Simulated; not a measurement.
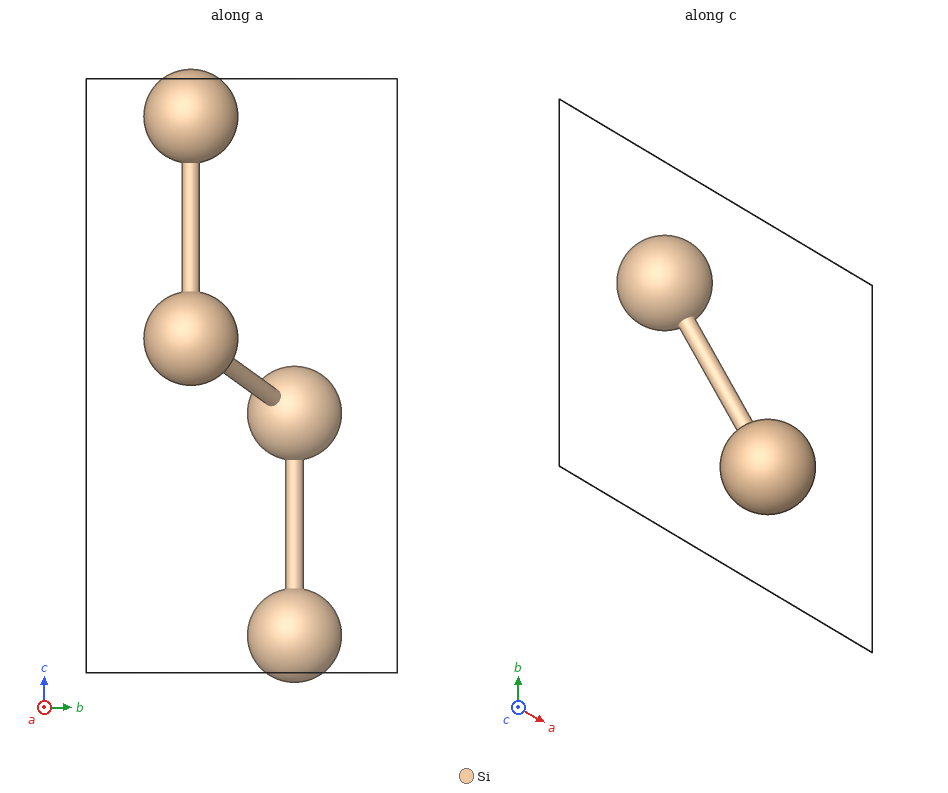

A ball-and-stick rendering, viewed along the a axis and along the c axis. Thin lines show the unit cell, with boundary atoms drawn in all their periodic places.

Si, a = 3.83 Å, b = 3.86 Å, c = 6.34 Å, α = 90.00°, β = 90.00°, γ = 120.81°.

The calculation used DFT, HSE06, plane waves, PAW, with wavefunction cutoff 420 eV, Brillouin-zone sampling on a 6×6×4 mesh, no spin polarisation.

Question: Is it conducting or gapped at this level?

Answer: A semiconductor at this level, with a gap of 0.76 eV, indirect; the smallest direct gap is 1.59 eV.

Question: State the hydrostatic pressure.

Answer: The computed pressure is -0.2 GPa (stretched: it would shrink). The stress isn't hydrostatic: its largest component is 1.4 GPa in size.

Provenance: a structure listed in the Materials Project. The cell was then strained or its atoms displaced on purpose. The program was used for an electronic-structure calculation on it.

The HSE06 single point behind this (4 atoms in its input) needed 84 s of wall time on 4 threads of Arm Neoverse N1, with a peak memory of 2.1 GiB. The host was shared, and the program was a development build.
